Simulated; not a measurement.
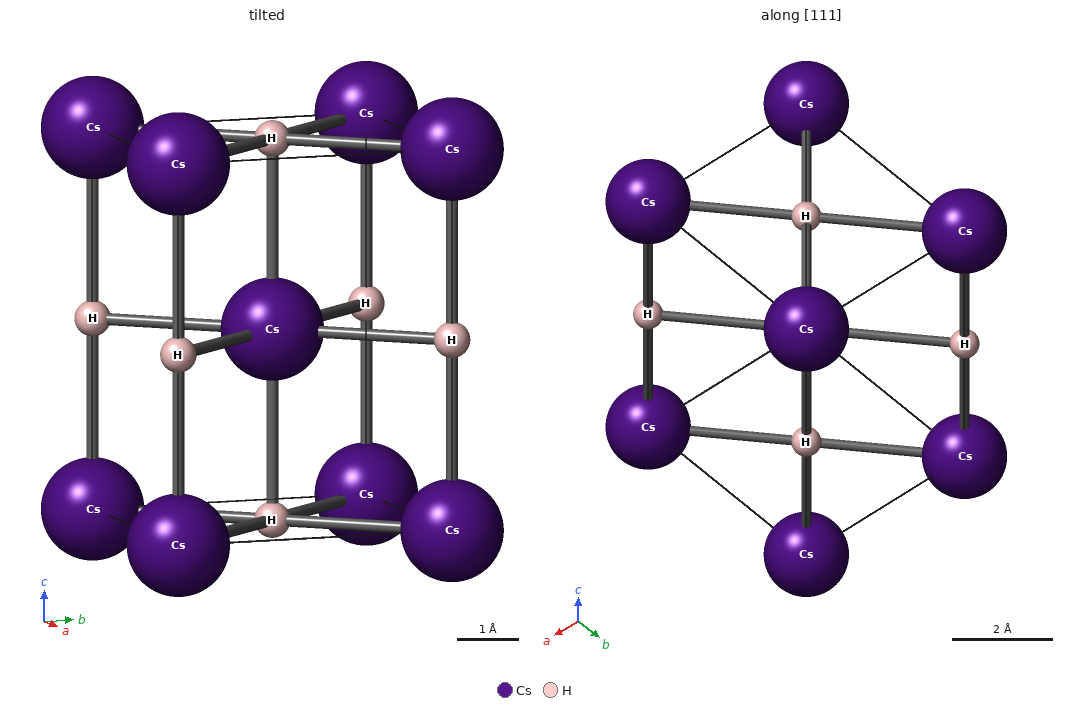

The image is a ball-and-stick drawing of a crystal, viewed slightly off an axis and along [111]. The box is the conventional unit cell; atoms on or close to its faces, edges and corners are drawn wherever they repeat. Cell: a = 4.213 Å, b = 4.804 Å, c = 6.376 Å, α = 90.00°, β = 90.00°, γ = 90.00°.

Formula: CsH. The atoms follow space group Immm (No. 71); the Bravais lattice is body-centred orthorhombic. The cell has 4 atoms, namely 2 Cs, 2 H. Cs is linked to six H in an octahedral arrangement at about 3.2 Å. H sits among six Cs in an octahedral arrangement at about 3.2 Å. The bonds build a three-dimensional framework.

Provenance: a structure as deposited in the Crystallography Open Database. The cell was then strained or its atoms displaced on purpose. A calculation with the program used it as input.

The LDA single point behind this (2 atoms in its input) took 4.2 s of wall time on one thread of Arm Neoverse V1, with a peak memory of 0.33 GiB. The host was shared, and the program was a development build.
